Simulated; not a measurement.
# Band-structure calculation, with input and output: NaHF2 (part 2 of 2)

The same run, continued: NaHF2 (R-3m, 4 atoms in the cell); DFT, PBE, PAW with the program's default frozen-core files, scalar-relativistic, no spin polarisation; cutoff 420 eV, 10×10×10 k-mesh, Fermi–Dirac smearing of 0.03 eV. The structure derives from a Materials Project entry. It belongs to a series of runs on one base structure; here: PAW files in place of LAPW.

Geometry of the input (Å; fractional positions):
```
1.6973  0.9799  4.5708
-1.6973  0.9799  4.5708
0.0000  -1.9599  4.5708
Na 0.0000  0.0000  0.0000
H  0.5000  0.5000  0.5000
F  0.5829  0.5829  0.5829
F  0.4171  0.4171  0.4171
```

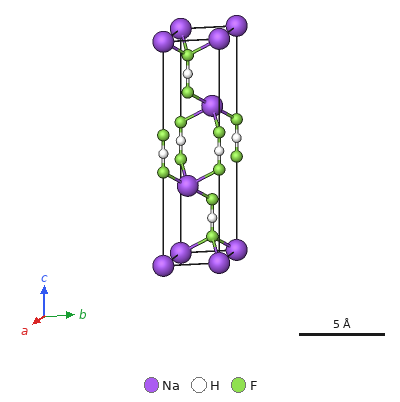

Fig. 1: The structure (ball-and-stick view of the cell 3 times as large as that of the calculation, set on its symmetry axes, seen slightly off an axis).

File dos.tsv, continued:
```
-5.000000	4.825338e0	1.473310e1
-4.800000	2.840674e0	1.548156e1
-4.600000	5.256590e0	1.624543e1
-4.400000	9.524332e0	1.777144e1
-4.200000	6.487941e0	1.946804e1
-4.000000	8.650467e0	2.077157e1
-3.800000	1.030350e1	2.309339e1
-3.600000	8.101842e-1	2.400000e1
-3.400000	0.000000e0	2.400000e1
-3.200000	0.000000e0	2.400000e1
-3.000000	0.000000e0	2.400000e1
-2.800000	0.000000e0	2.400000e1
-2.600000	0.000000e0	2.400000e1
-2.400000	0.000000e0	2.400000e1
-2.200000	0.000000e0	2.400000e1
-2.000000	0.000000e0	2.400000e1
-1.800000	0.000000e0	2.400000e1
-1.600000	0.000000e0	2.400000e1
-1.400000	0.000000e0	2.400000e1
-1.200000	0.000000e0	2.400000e1
-1.000000	0.000000e0	2.400000e1
-0.800000	0.000000e0	2.400000e1
-0.600000	0.000000e0	2.400000e1
-0.400000	0.000000e0	2.400000e1
-0.200000	0.000000e0	2.400000e1
0.000000	0.000000e0	2.400000e1
0.200000	0.000000e0	2.400000e1
0.400000	0.000000e0	2.400000e1
0.600000	0.000000e0	2.400000e1
0.800000	0.000000e0	2.400000e1
1.000000	0.000000e0	2.400000e1
1.200000	0.000000e0	2.400000e1
1.400000	0.000000e0	2.400000e1
1.600000	0.000000e0	2.400000e1
1.800000	0.000000e0	2.400000e1
2.000000	0.000000e0	2.400000e1
2.200000	0.000000e0	2.400000e1
2.400000	0.000000e0	2.400000e1
2.600000	0.000000e0	2.400000e1
2.800000	0.000000e0	2.400000e1
3.000000	0.000000e0	2.400000e1
3.200000	0.000000e0	2.400000e1
3.400000	0.000000e0	2.400000e1
3.600000	1.517151e-2	2.400029e1
3.800000	7.633008e-2	2.400971e1
4.000000	1.085998e-1	2.402840e1
4.200000	1.417748e-1	2.405330e1
4.400000	1.758954e-1	2.408523e1
4.600000	2.045614e-1	2.412327e1
4.800000	2.360775e-1	2.416724e1
5.000000	2.744292e-1	2.421803e1
5.200000	3.214639e-1	2.427747e1
5.400000	3.667594e-1	2.434794e1
5.600000	3.773718e-1	2.442150e1
5.800000	3.910972e-1	2.449854e1
6.000000	4.007796e-1	2.457759e1
6.200000	4.175385e-1	2.465941e1
6.400000	4.328675e-1	2.474451e1
6.600000	4.537002e-1	2.483244e1
6.800000	5.155144e-1	2.492909e1
7.000000	5.599414e-1	2.503681e1
7.200000	6.088200e-1	2.515361e1
7.400000	6.601833e-1	2.528042e1
7.600000	7.733758e-1	2.542008e1
7.800000	8.184995e-1	2.558520e1
8.000000	8.091426e-1	2.574660e1
```

File populations.tsv:
```
# site	symbol	l	j	q
# orbitals = lowdin
# n_electrons = 24.000000
# spilling = 0.003350
0	Na	0_2S	-	1.988075
0	Na	0_3S	-	0.209875
0	Na	1_2P	-	5.997236
1	H	0_1S	-	0.559531
2	F	0_2S	-	1.869456
2	F	1_2P	-	5.712986
3	F	0_2S	-	1.869456
3	F	1_2P	-	5.712986
```

File rho_z.tsv:
```
# z_ang	rho[e/angstrom^3]
# format = dft-planar-average/11
# lattice	1.697292098	0.979932050	4.570832008
# lattice	-1.697292098	0.979932050	4.570832008
# lattice	0.000000000	-1.959864100	4.570832008
# sites	4
# site	11	0.000000000	0.000000000	0.000000000
# site	1	0.000000000	-0.000000000	6.856248011
# site	9	0.000000000	-0.000000000	7.993272001
# site	9	0.000000000	-0.000000000	5.719224022
0.000000	7.352917e-1
0.207220	6.810077e-1
0.414440	5.405068e-1
0.621661	3.727472e-1
0.828881	2.469572e-1
1.036101	2.064000e-1
1.243321	2.535295e-1
1.450542	3.670286e-1
1.657762	5.161287e-1
1.864982	6.643191e-1
2.072202	7.846778e-1
2.279423	8.654164e-1
2.486643	8.949462e-1
2.693863	8.654164e-1
2.901083	7.846778e-1
3.108304	6.643191e-1
3.315524	5.161287e-1
3.522744	3.670286e-1
3.729964	2.535295e-1
3.937185	2.064000e-1
4.144405	2.469572e-1
4.351625	3.727472e-1
4.558845	5.405068e-1
4.766066	6.810077e-1
```

File v_z.tsv:
```
# z_ang	v_es[eV]	v_tot[eV]
# format = dft-planar-average/11
# xc	pbe
# density_cutoff_ev	1680
# datasets	Na=:simpson_from_first_knot:soft	H=:simpson_from_first_knot:soft	F=:simpson_from_first_knot:soft
# lattice	1.697292098	0.979932050	4.570832008
# lattice	-1.697292098	0.979932050	4.570832008
# lattice	0.000000000	-1.959864100	4.570832008
# sites	4
# site	11	0.000000000	0.000000000	0.000000000
# site	1	0.000000000	-0.000000000	6.856248011
# site	9	0.000000000	-0.000000000	7.993272001
# site	9	0.000000000	-0.000000000	5.719224022
0.000000	5.253901e-1	-5.941695e0
0.207220	7.900188e-1	-5.683561e0
0.414440	1.507261e0	-5.017377e0
0.621661	2.507086e0	-4.138148e0
0.828881	3.457205e0	-3.391860e0
1.036101	3.762985e0	-3.400465e0
1.243321	3.438490e0	-4.141707e0
1.450542	2.863745e0	-5.233441e0
1.657762	2.185656e0	-6.510321e0
1.864982	1.108044e0	-8.190324e0
2.072202	-2.053404e-1	-1.002927e1
2.279423	-1.226881e0	-1.141245e1
2.486643	-1.643057e0	-1.195514e1
2.693863	-1.226881e0	-1.141245e1
2.901083	-2.053404e-1	-1.002927e1
3.108304	1.108044e0	-8.190324e0
3.315524	2.185656e0	-6.510321e0
3.522744	2.863745e0	-5.233441e0
3.729964	3.438490e0	-4.141707e0
3.937185	3.762985e0	-3.400465e0
4.144405	3.457205e0	-3.391860e0
4.351625	2.507086e0	-4.138148e0
4.558845	1.507261e0	-5.017377e0
4.766066	7.900188e-1	-5.683561e0
```

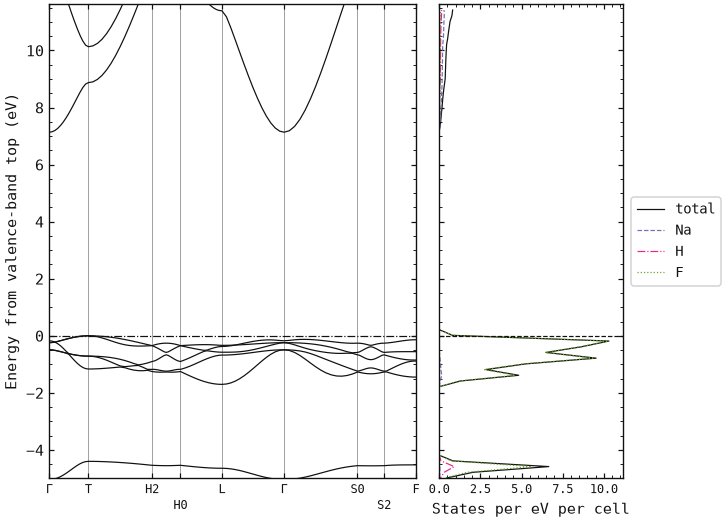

Fig. 2: Band structure along Γ–T–H2–H0–L–Γ–S0–S2–F and density of states (projected on Löwdin-orthogonalised atomic shells), with energies from the valence-band top. There is a gap of 7.13 eV on this path, indirect, from T to Γ.

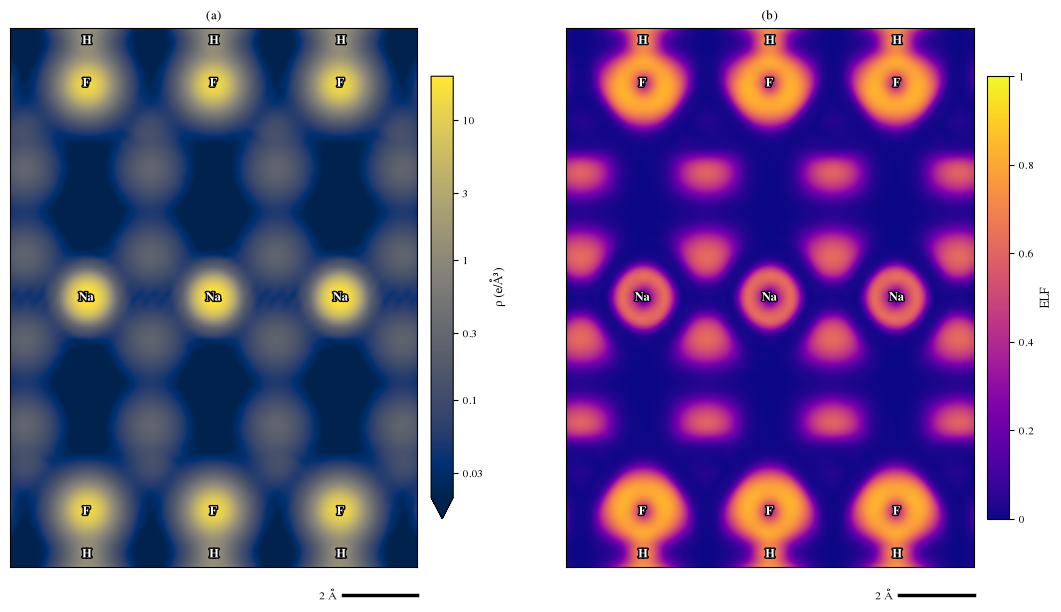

Fig. 3: (a) valence electron density; (b) electron localisation function on the (100) plane of the conventional cell. The plane passes through Na, H and F nuclei. Away from the nuclei the density in this plane falls to 0.005 e/Å³ at its lowest. The strong features right at Na lie inside the PAW spheres (semicore, d or f shells) and say nothing about bonding. The plotted fields are those of the smooth pseudo-waves, so they aren't physical inside the PAW spheres.

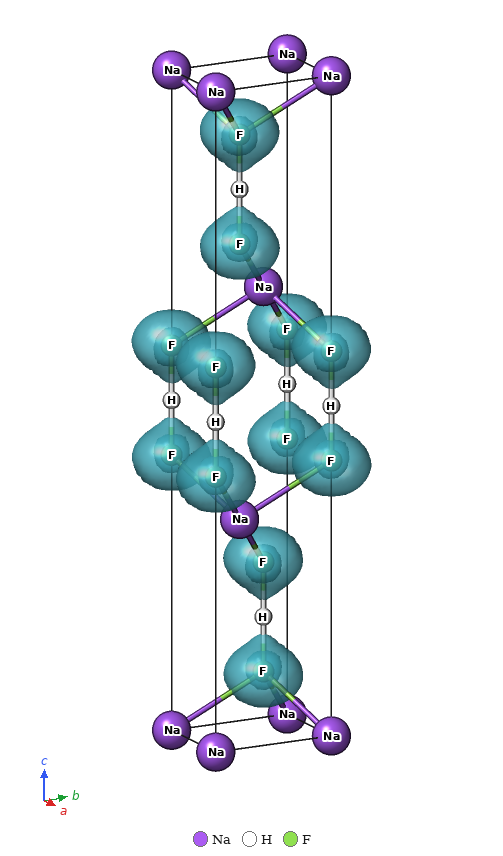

Fig. 4: Isosurface of the ELF at 0.75 (cyan), seen slightly off an axis. Only the valence region is drawn (cores and ρ < 0.01 e/Å³ removed). Sticks mark near contacts. The outline is the cell set on symmetry axes. Na–F (2.27 Å): the ELF is about 0.05 at the midpoint (two separate closed shells).

The run behind this (4 atoms in its input) took 24 s of wall time on one thread of Intel Xeon 6975P-C (Granite Rapids). Launch command: `dft run input.yaml --threads 1 --pin off --max-ram 4096MiB --backend cpu --events-out ev --progress --plain --runs-dir out`. The host was shared, so the time is rough. The program was a development build.
